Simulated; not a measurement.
Consider AlPt.

```
Al Pt
1.0
     4.91627    0.00000    0.00000
     0.00000    4.91627    0.00000
     0.00000    0.00000    4.91627
Al Pt
4 4
Direct
  0.84404 0.84404 0.84404
  0.65596 0.15596 0.34404
  0.34404 0.65596 0.15596
  0.15596 0.34404 0.65596
  0.15488 0.15488 0.15488
  0.34512 0.84512 0.65488
  0.65488 0.34512 0.84512
  0.84512 0.65488 0.34512
```

Space group P2₁3; a cell that goes back to a database of computed crystals (as listed there, or changed since), not necessarily the ambient phase; computed pressure about −4 GPa in this cell.

All numbers below come from DFT r2SCAN, scalar-relativistic, plane waves, PAW.

Predict the valence pseudo-density and electron localisation function between the atoms.

Answer. Al–Pt (2.62 Å): ρ is about 0.39 e/Å³ halfway; the ELF is about 0.45 at the midpoint.
Bader's partition of the density gives Al +2.13 and Pt −2.13 e.

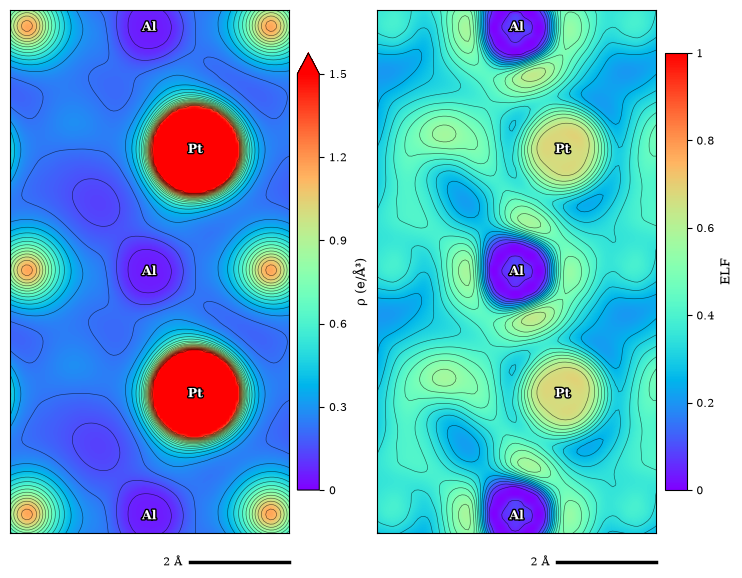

Computed valence pseudo-density and electron localisation function on the (100) plane of the conventional cell, in this order. Atoms just off the plane (Al, 0.9 Å away and Pt, 0.9 Å away) can leave unmarked features too.

Core electrons are frozen (PAW), and the valence fields are smoothed inside the atomic spheres.

Cost: the r2SCAN single point behind this (8 atoms in its input) took 1.7 min of wall time on 4 threads of Arm Neoverse V1, with a peak memory of 1.1 GiB. Command: `dft run input.yaml --threads 4 --pin off --max-ram 10240MiB --backend cpu --events-out ev --progress --plain --runs-dir out`. The host was shared, and the program was a development build.
